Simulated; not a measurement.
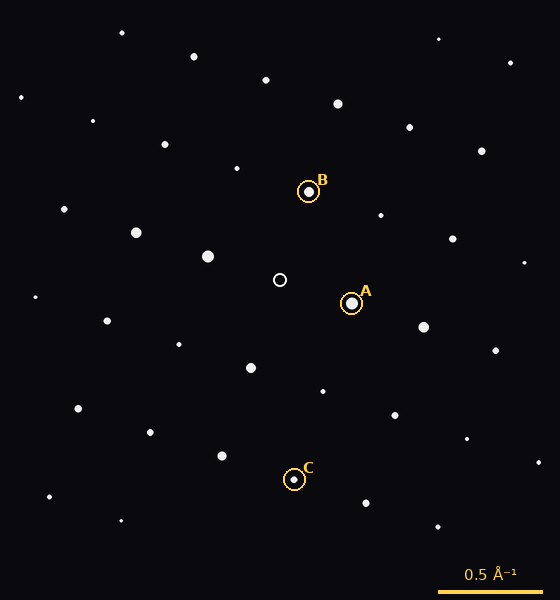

Computed electron diffraction pattern, 120 kV, single scattering only, B = 0.5 Å². The zone axis points towards the electron source and the pattern is seen from the source side.

BaTiO3, space group Pm-3m (No. 221), a = 3.88 Å. Structure: the end point of a relaxation (final pressure about 20 GPa) with DFT, PAW plane waves, r2scan.

Spot A is indexed 0 -1 1 and spot B 1 -1 -1.

Give hkl for C.

Answer. C = A − 2B = -2 1 3 (d = 1.036 Å).

Which zone axis is this?

Answer. The cross product of A and B is parallel to [211]; every spot obeys hu + kv + lw = 0.

What are the spacings of A and B and the angle between them?

Answer. d(A) = 2.740 Å, d(B) = 2.237 Å, and the angle is 90.0°.

The run behind this (10 atoms in its input) took 3.4 min of wall time on 2 threads of Arm Neoverse N1. The host was shared, so the time is rough. The program was a development build.
